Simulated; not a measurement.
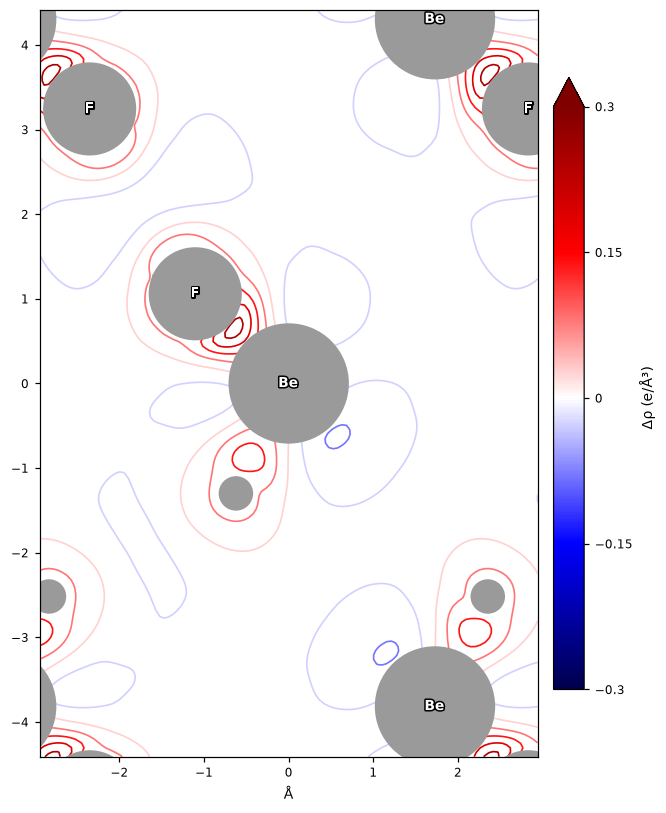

The picture shows: BeF2. Deformation density (self-consistent density less superposed neutral spherical atoms): a map on the (110) plane of the conventional cell, with grey discs over the atomic cores. Cores are masked to 0.7 Å (Be) and 0.6 Å (F).

Space group P3_121; not relaxed (largest force 0.4 eV/Å); the calculation finds a residual pressure of about 7 GPa at this fixed cell.

The calculation used an electronic-structure code, DFT PBE, scalar-relativistic, plane waves, PAW.

In a PAW calculation such maps are meaningful between the atoms, not at the nuclei.

### Read the map: where is density gained and where lost?

Be–F (1.53 Å): Δρ is +0.22 e/Å³ at the midpoint (close to a masked core, so read it with care).
- Over the whole cell, outside the masked cores, the largest gain lies at the edge of the masked core of F, and the largest loss, 0.09 e/Å³, lies 0.9 Å from a beryllium nucleus and 1.5 Å from a fluorine one.
- The rearranged charge, half the integral of |Δρ|, is about 0.20 e an atom.
- Bader charges: Be +1.77 and F −0.88 e.

The run behind this (9 atoms in its input) took 66 s of wall time on 2 threads of Arm Neoverse N1, with a peak memory of 0.39 GiB. The command was `dft run input.yaml --threads 2 --pin off --max-ram 4096MiB --backend cpu --events-out ev --progress --plain --runs-dir out`. The host was shared, and the program was a development build.
